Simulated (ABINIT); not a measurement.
## Run report: WSi$_{2}$, geometry relaxation (part 1 of 4)

WSi$_{2}$ (I4/mmm, 3 atoms in the cell), computed with Kohn-Sham DFT of a periodic cell, PW91, JTH PAW PBE v2.0, no spin polarisation (ABINIT 10.8.3).

The structure derives from an entry of the Crystallography Open Database.

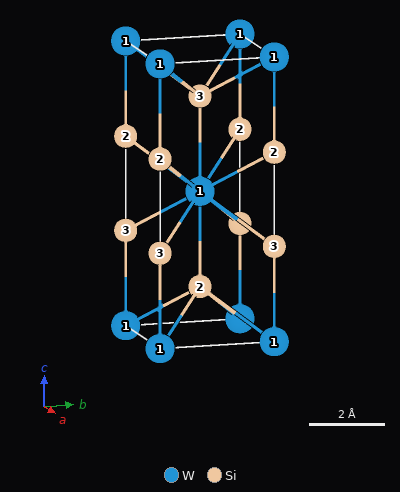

*The structure as given in the input (ball-and-stick view of the cell 2 times as large as that of the calculation, set on its symmetry axes, seen slightly off an axis; atoms are numbered from 1 in the order of the input).*

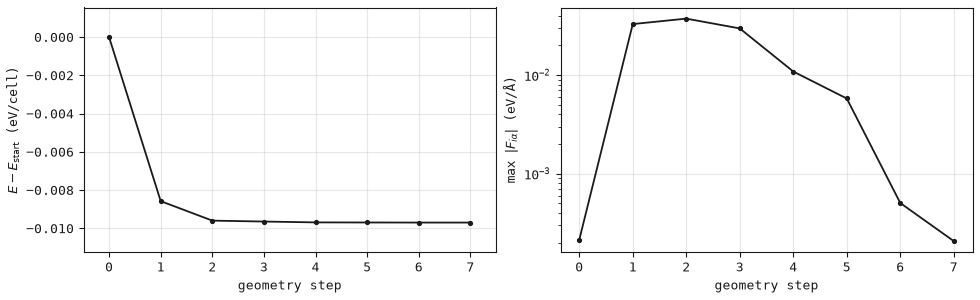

*Progress of the relaxation, step by step (steps are counted from 0).*

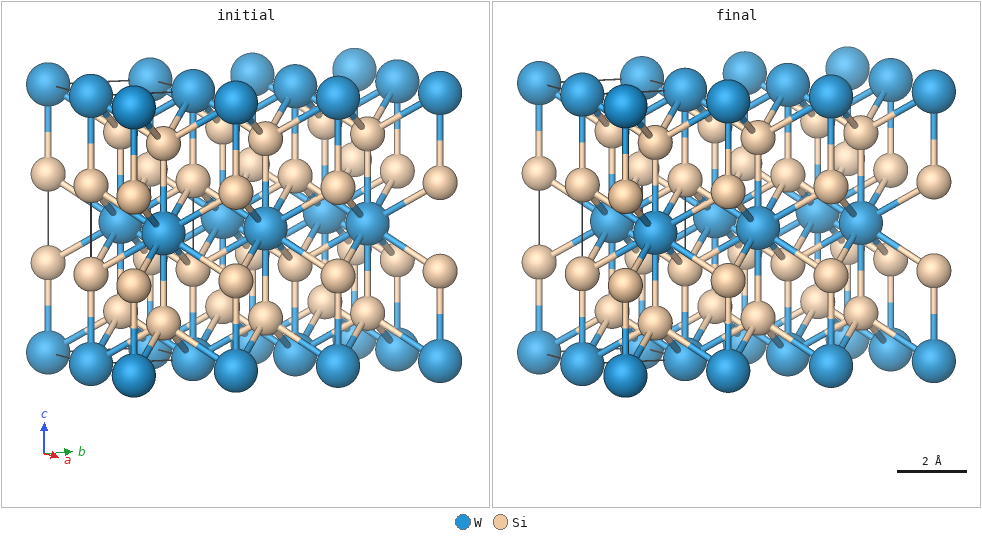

*Before (left) and after (right) the relaxation, at one scale (ball-and-stick view of the cell 2 times as large as that of the calculation, set on its symmetry axes, repeated 2 × 3 × 1, seen slightly off an axis).*

No atom moves by more than 0.005 Å relative to the cell. The volume changes by +1.9 %, with a = b 3.214 → 3.236 Å (+0.7 %), c 7.830 → 7.868 Å (+0.5 %). Among the contacts that change: W1–Si2 2.615 → 2.631 Å. The space group stays I4/mmm (No. 139). After 7 geometry steps the energy has fallen by 9.7 meV per cell of the calculation. The largest force component goes from 0.00021 to 0.00021 eV/Å. (Atoms are counted from 1 in the order of the input.)

The input that produced these results follows, with the program's output.

Input file:
```
pp_dirpath "./"
pseudos "W.GGA_PBE-JTH.xml, Si.GGA_PBE-JTH.xml"

acell 4.5267083761 4.5267083761 4.5267083761 Angstrom
rprim
    -0.3549820016     0.3549820016     0.8648558013
     0.3549820016    -0.3549820016     0.8648558013
     0.3549820016     0.3549820016    -0.8648558013
ntypat 2
znucl 74 14
natom 3
typat 1 2 2
xred
     0.0000000000     0.0000000000     0.0000000000
     0.6653000000     0.6653000000     0.0000000000
     0.3347000000     0.3347000000     0.0000000000
chkprim 0
chksymtnons 0
tolsym 1.0e-6

ecut 19.0
pawecutdg 38.0
pawxcdev 0

kptopt 1
ngkpt 8 8 8
nshiftk 1
shiftk 0.0 0.0 0.0

ixc -109134

nband 15
occopt 3
tsmear 0.05 eV

nstep 100
tolvrs 1.0e-9

iomode 3
prtwf 0
prtden 0
prteig 0
prtebands 0
enunit 1

ionmov 2
ntime 60
tolmxf 5.0e-5
optcell 2
dilatmx 1.08
ecutsm 0.5
```

Launch command:
```bash
abinit run.abi > log 2>&1
```

The program's output:
```
.Version 10.8.3 of ABINIT
 Symmetries : space group I4/m m m (#139); Bravais tI (body-center tetrag.)
================================================================================
 Values of the parameters that define the memory need of the present run
     intxc =       0    ionmov =       2      iscf =      17    lmnmax =      18
     lnmax =       6     mgfft =      40  mpssoang =       3    mqgrid =    3001
     natom =       3  nloc_mem =       2    nspden =       1   nspinor =       1
    nsppol =       1      nsym =      16    n1xccc =       1    ntypat =       2
    occopt =       3   xclevel =       2
       mpw =        1384          nfft =       64000          nkpt =          59
 PAW method is used; the additional fine FFT grid is defined by:
   mgfftf=        54    nfftf =    157464
================================================================================
================================================================================

--------------------------------------------------------------------------------
------------- Echo of variables that govern the present computation ------------
--------------------------------------------------------------------------------
 -outvars: echo values of preprocessed input variables --------
            acell      8.5542390827E+00  8.5542390827E+00  8.5542390827E+00 Bohr
              amu      1.83850000E+02  2.80855000E+01
          chkprim           0
      chksymtnons           0
          dilatmx      1.08000000E+00
             ecut      1.90000000E+01 Hartree
           ecutsm      5.00000000E-01 Hartree
           enunit           1
           ionmov           2
                       outvar_i_n : Printing only first  50 k-points.
              ixc     -109134
                       outvar_i_n : Printing only first  50 k-points.
         kptrlatt        8    0    0      0    8    0      0    0    8
          kptrlen      4.85856146E+01
            natom           3
            nband          15
            ngfft          40      40      40
          ngfftdg          54      54      54
             nkpt          59
            nstep         100
             nsym          16
            ntime          60
           ntypat           2
                       prtocc : prtvol=0, do not print more k-points.
           occopt           3
          optcell           2
        pawecutdg      3.80000000E+01 Hartree
         pawxcdev           0
           prtden           0
        prtebands           0
           prteig           0
            prtwf           0
            rprim     -3.5498200160E-01  3.5498200160E-01  8.6485580130E-01
                       3.5498200160E-01 -3.5498200160E-01  8.6485580130E-01
                       3.5498200160E-01  3.5498200160E-01 -8.6485580130E-01
          spgroup         139
           tolsym      1.00000000E-06
           tolvrs      1.00000000E-09
           tsmear      1.83746611E-03 Hartree
            typat      1  2  2
           useylm           1
                       outvars : Printing only first  50 k-points.
           xangst      0.0000000000E+00  0.0000000000E+00  0.0000000000E+00
                       9.3843671544E-17 -4.5980333231E-17  5.2092324698E+00
                       7.3290081236E-18  1.6750143136E-17  2.6206675299E+00
            xcart      0.0000000000E+00  0.0000000000E+00  0.0000000000E+00
                       1.7733883787E-16 -8.6890236985E-17  9.8440226941E+00
                       1.3849818128E-17  3.1653183097E-17  4.9523438986E+00
             xred      0.0000000000E+00  0.0000000000E+00  0.0000000000E+00
                       6.6530000000E-01  6.6530000000E-01  1.4893066872E-17
                       3.3470000000E-01  3.3470000000E-01  7.4924236915E-18
            znucl       74.00000   14.00000

================================================================================

 chkinp: Checking input parameters for consistency.

================================================================================
== DATASET  1 ==================================================================

--- !DatasetInfo
iteration_state: {dtset: 1, }
dimensions: {natom: 3, nkpt: 59, mband: 15, nsppol: 1, nspinor: 1, nspden: 1, mpw: 1384, }
cutoff_energies: {ecut:  19.0, pawecutdg:  38.0, }
electrons: {nelect:   2.20000000E+01, charge:   0.00000000E+00, occopt:   3.00000000E+00, tsmear:   1.83746611E-03, }
meta: {optdriver: 0, ionmov: 2, optcell: 2, iscf: 17, paral_kgb: 0, }
...

 Real(R)+Recip(G) space primitive vectors, cartesian coordinates (Bohr,Bohr^-1):
 R(1)= -3.0366009  3.0366009  7.3981833  G(1)=  0.0000000  0.1646578  0.0675842
 R(2)=  3.0366009 -3.0366009  7.3981833  G(2)=  0.1646578  0.0000000  0.0675842
 R(3)=  3.0366009  3.0366009 -7.3981833  G(3)=  0.1646578  0.1646578  0.0000000
 Unit cell volume ucvol=  2.7287297E+02 bohr^3
 Angles (23,13,12)=  1.38415317E+02  1.38415317E+02  6.02675125E+01 degrees

 Coarse grid specifications (used for wave-functions):

 getcut: wavevector=  0.0000  0.0000  0.0000  ngfft=  40  40  40
         ecut(hartree)=     22.162   => boxcut(ratio)=   2.20657

 getcut : COMMENT -
  Note that boxcut > 2.2 ; recall that boxcut=Gcut(box)/Gcut(sphere) = 2
  is sufficient for exact treatment of convolution.
  Such a large boxcut is a waste : you could raise ecut
  e.g. ecut=   26.975929 Hartrees makes boxcut=2

 Fine grid specifications (used for densities):

 getcut: wavevector=  0.0000  0.0000  0.0000  ngfft=  54  54  54
         ecut(hartree)=     44.323   => boxcut(ratio)=   2.10665

--- Pseudopotential description ------------------------------------------------
- pspini: atom type   1  psp file is ./W.GGA_PBE-JTH.xml
 Pseudopotential format is: paw10
 basis_size (lnmax)=  6 (lmn_size= 18), orbitals=   0   0   1   1   2   2
 Spheres core radius: rc_sph= 2.41188978
 Shapefunction is BESSEL type: shapef(r,l)=aa(1,l)*jl(q(1,l)*r)+aa(2,l)*jl(q(2,l)*r)
 Radius for shape functions =  2.10354610
 Compensation charge density is not taken into account in XC energy/potential

- pspini: atom type   2  psp file is ./Si.GGA_PBE-JTH.xml
 Pseudopotential format is: paw10
 basis_size (lnmax)=  4 (lmn_size=  8), orbitals=   0   0   1   1
 Spheres core radius: rc_sph= 1.90944987
 Shapefunction is BESSEL type: shapef(r,l)=aa(1,l)*jl(q(1,l)*r)+aa(2,l)*jl(q(2,l)*r)
 Radius for shape functions =  1.60149249
 Compensation charge density is not taken into account in XC energy/potential

   1.24381609E+03                                ecore*ucvol(ha*bohr**3)
--------------------------------------------------------------------------------

================================================================================

=== [ionmov= 2] Broyden-Fletcher-Goldfarb-Shanno method (forces)
================================================================================

--- Iteration: ( 1/60) Internal Cycle: (1/1)
--------------------------------------------------------------------------------

---SELF-CONSISTENT-FIELD CONVERGENCE--------------------------------------------

--- !BeginCycle
iteration_state: {dtset: 1, itime: 1, icycle: 1, }
solver: {iscf: 17, nstep: 100, nline: 4, wfoptalg: 10, }
tolerances: {tolvrs: 1.00E-09, }
...

     iter   Etot(hartree)      deltaE(h)  residm     nres2
 ETOT  1  -74.735503224912    -7.474E+01 8.900E+00 9.524E+00
 ETOT  2  -77.140642348516    -2.405E+00 3.145E-02 8.575E+00
 ETOT  3  -77.131492377671     9.150E-03 2.440E-02 2.298E+00
 ETOT  4  -77.129150316210     2.342E-03 2.761E-02 3.566E-01
 ETOT  5  -77.129280593560    -1.303E-04 6.046E-03 1.781E-02
 ETOT  6  -77.129895971492    -6.154E-04 1.531E-03 2.100E-02
 ETOT  7  -77.130143148435    -2.472E-04 3.923E-04 1.452E-03
 ETOT  8  -77.130236139091    -9.299E-05 3.769E-04 8.821E-03
 ETOT  9  -77.130260755694    -2.462E-05 2.993E-04 2.381E-04
 ETOT 10  -77.130286764782    -2.601E-05 1.481E-04 8.739E-04
 ETOT 11  -77.130296853146    -1.009E-05 1.341E-04 3.949E-04
 ETOT 12  -77.130301333207    -4.480E-06 8.757E-05 1.897E-04
 ETOT 13  -77.130304021579    -2.688E-06 7.673E-05 2.948E-05
 ETOT 14  -77.130305812629    -1.791E-06 4.923E-05 4.469E-06
 ETOT 15  -77.130307006251    -1.194E-06 4.231E-05 2.805E-07
 ETOT 16  -77.130307803698    -7.974E-07 2.694E-05 2.369E-07
 ETOT 17  -77.130308335909    -5.322E-07 2.287E-05 6.031E-07
 ETOT 18  -77.130308696741    -3.608E-07 1.443E-05 1.490E-07
 ETOT 19  -77.130308945261    -2.485E-07 1.223E-05 2.805E-08
 ETOT 20  -77.130309117565    -1.723E-07 7.795E-06 6.897E-08
 ETOT 21  -77.130309237474    -1.199E-07 6.511E-06 4.950E-08
 ETOT 22  -77.130309321155    -8.368E-08 6.549E-06 6.321E-08
 ETOT 23  -77.130309379828    -5.867E-08 3.936E-06 3.934E-08
 ETOT 24  -77.130309421015    -4.119E-08 5.486E-06 5.334E-08
 ETOT 25  -77.130309450104    -2.909E-08 3.018E-06 2.203E-08
 ETOT 26  -77.130309470622    -2.052E-08 4.580E-06 7.549E-08
 ETOT 27  -77.130309485159    -1.454E-08 2.314E-06 2.110E-08
 ETOT 28  -77.130309495454    -1.030E-08 3.811E-06 8.913E-08
 ETOT 29  -77.130309502769    -7.315E-09 1.773E-06 7.547E-08
 ETOT 30  -77.130309507966    -5.197E-09 3.164E-06 1.172E-07
 ETOT 31  -77.130309511639    -3.674E-09 1.358E-06 1.727E-08
 ETOT 32  -77.130309514267    -2.628E-09 2.621E-06 3.427E-08
 ETOT 33  -77.130309516132    -1.865E-09 1.049E-06 9.204E-09
 ETOT 34  -77.130309517462    -1.330E-09 2.167E-06 1.096E-09
 ETOT 35  -77.130309518411    -9.494E-10 8.601E-07 2.396E-09
 ETOT 36  -77.130309519091    -6.802E-10 1.789E-06 5.166E-10

 At SCF step   36       nres2   =  5.17E-10 < tolvrs=  1.00E-09 =>converged.

 Cartesian components of stress tensor (hartree/bohr^3)
  sigma(1 1)= -1.44618484E-04  sigma(3 2)=  0.00000000E+00
  sigma(2 2)= -1.44618484E-04  sigma(3 1)=  0.00000000E+00
  sigma(3 3)= -1.33240915E-04  sigma(2 1)=  0.00000000E+00

--- !ResultsGS
iteration_state: {dtset: 1, itime: 1, icycle: 1, }
comment   : Summary of ground state results
lattice_vectors:
- [ -3.0366009,   3.0366009,   7.3981833, ]
- [  3.0366009,  -3.0366009,   7.3981833, ]
- [  3.0366009,   3.0366009,  -7.3981833, ]
lattice_lengths: [   8.55424,    8.55424,    8.55424, ]
lattice_angles: [138.415, 138.415,  60.268, ] # degrees, (23, 13, 12)
lattice_volume:   2.7287297E+02
convergence: {deltae: -6.802E-10, res2:  5.166E-10, residm:  1.789E-06, diffor: null, }
etotal    :  -7.71303095E+01
entropy   :   0.00000000E+00
fermie    :   3.91787233E-01
cartesian_stress_tensor: # hartree/bohr^3
- [ -1.44618484E-04,   0.00000000E+00,   0.00000000E+00, ]
- [  0.00000000E+00,  -1.44618484E-04,   0.00000000E+00, ]
- [  0.00000000E+00,   0.00000000E+00,  -1.33240915E-04, ]
pressure_GPa:   4.1432E+00
xred      :
- [  0.0000E+00,   0.0000E+00,   0.0000E+00,  W]
- [  6.6530E-01,   6.6530E-01,   1.4893E-17, Si]
- [  3.3470E-01,   3.3470E-01,   7.4924E-18, Si]
cartesian_forces: # hartree/bohr
- [ -0.00000000E+00,  -0.00000000E+00,  -0.00000000E+00, ]
- [  9.42949901E-22,   9.59169542E-23,  -4.14352208E-06, ]
- [ -9.42949901E-22,  -9.59169542E-23,   4.14352208E-06, ]
force_length_stats: {min:   0.00000000E+00, max:   4.14352208E-06, mean:   2.76234805E-06, }
...

 Integrated electronic density in atomic spheres:
 ------------------------------------------------
 Atom  Sphere_radius  Integrated_density
    1        2.41189         11.86715994
    2        1.90945          1.56696281
    3        1.90945          1.56696281

---OUTPUT-----------------------------------------------------------------------

 Cartesian coordinates (xcart) [bohr]
  0.00000000000000E+00  0.00000000000000E+00  0.00000000000000E+00
  1.77338837867708E-16 -8.68902369851466E-17  9.84402269414262E+00
  1.38498181281369E-17  3.16531830974656E-17  4.95234389858640E+00
 Reduced coordinates (xred)
  0.00000000000000E+00  0.00000000000000E+00  0.00000000000000E+00
  6.65300000000000E-01  6.65300000000000E-01  1.48930668717466E-17
  3.34700000000000E-01  3.34700000000000E-01  7.49242369152800E-18
 Cartesian forces (fcart) [Ha/bohr]; max,rms= 4.14352E-06 1.95328E-06 (free atoms)
 -0.00000000000000E+00 -0.00000000000000E+00 -0.00000000000000E+00
  9.42949901482830E-22  9.59169542285297E-23 -4.14352208062922E-06
 -9.42949901482830E-22 -9.59169542285297E-23  4.14352208062922E-06
 Gradient of E wrt nuclear positions in reduced coordinates (gred)
 -0.00000000000000E+00 -0.00000000000000E+00 -0.00000000000000E+00
  3.06545358450287E-05  3.06545358450286E-05 -3.06545358450287E-05
 -3.06545358450287E-05 -3.06545358450286E-05  3.06545358450287E-05
 Scale of Primitive Cell (acell) [bohr]
  8.55423908268176E+00  8.55423908268176E+00  8.55423908268176E+00
 Real space primitive translations (rprimd) [bohr]
 -3.03660091173532E+00  3.03660091173532E+00  7.39818329636451E+00
  3.03660091173532E+00 -3.03660091173532E+00  7.39818329636451E+00
  3.03660091173532E+00  3.03660091173532E+00 -7.39818329636451E+00
 Unitary Cell Volume (ucvol) [Bohr^3]=  2.72872967977770E+02
 Angles (23,13,12)= [degrees]
  1.38415317390099E+02  1.38415317390099E+02  6.02675125468417E+01
 Lengths [Bohr]
  8.55423908251987E+00  8.55423908251987E+00  8.55423908251987E+00
 Stress tensor in cartesian coordinates (strten) [Ha/bohr^3]
 -1.44618484266022E-04  0.00000000000000E+00  0.00000000000000E+00
  0.00000000000000E+00 -1.44618484266036E-04  0.00000000000000E+00
  0.00000000000000E+00  0.00000000000000E+00 -1.33240915464738E-04
 Total energy (etotal) [Ha]= -7.71303095190913E+01

--- Iteration: ( 2/60) Internal Cycle: (1/1)
--------------------------------------------------------------------------------

---SELF-CONSISTENT-FIELD CONVERGENCE--------------------------------------------

--- !BeginCycle
iteration_state: {dtset: 1, itime: 2, icycle: 1, }
solver: {iscf: 17, nstep: 100, nline: 4, wfoptalg: 10, }
tolerances: {tolvrs: 1.00E-09, }
...

     iter   Etot(hartree)      deltaE(h)  residm     nres2
 ETOT  1  -77.135240570597    -7.714E+01 4.833E-04 2.386E+00
 ETOT  2  -77.131601275805     3.639E-03 1.324E-04 7.162E-01
 ETOT  3  -77.130574577987     1.027E-03 6.741E-05 6.398E-03
 ETOT  4  -77.130626063662    -5.149E-05 6.078E-06 1.670E-03
 ETOT  5  -77.130624170557     1.893E-06 1.201E-06 3.510E-05
 ETOT  6  -77.130624509679    -3.391E-07 1.256E-06 1.795E-06
 ETOT  7  -77.130624594073    -8.439E-08 1.198E-06 3.966E-07
 ETOT  8  -77.130624617365    -2.329E-08 1.454E-06 2.019E-07
 ETOT  9  -77.130624623471    -6.106E-09 8.479E-07 7.744E-08
 ETOT 10  -77.130624625556    -2.085E-09 1.035E-06 6.913E-09
 ETOT 11  -77.130624626650    -1.094E-09 6.015E-07 2.422E-08
 ETOT 12  -77.130624627084    -4.339E-10 7.240E-07 3.180E-10

 At SCF step   12       nres2   =  3.18E-10 < tolvrs=  1.00E-09 =>converged.

 Cartesian components of stress tensor (hartree/bohr^3)
  sigma(1 1)= -4.88177937E-05  sigma(3 2)=  0.00000000E+00
  sigma(2 2)= -4.88177937E-05  sigma(3 1)=  0.00000000E+00
  sigma(3 3)= -3.07583489E-05  sigma(2 1)=  0.00000000E+00
```

Time and hardware: a run of the PW91 cell relaxation behind this (3 atoms in its input) took 9.7 min on one thread of Arm Neoverse V1. The host was shared with other jobs.
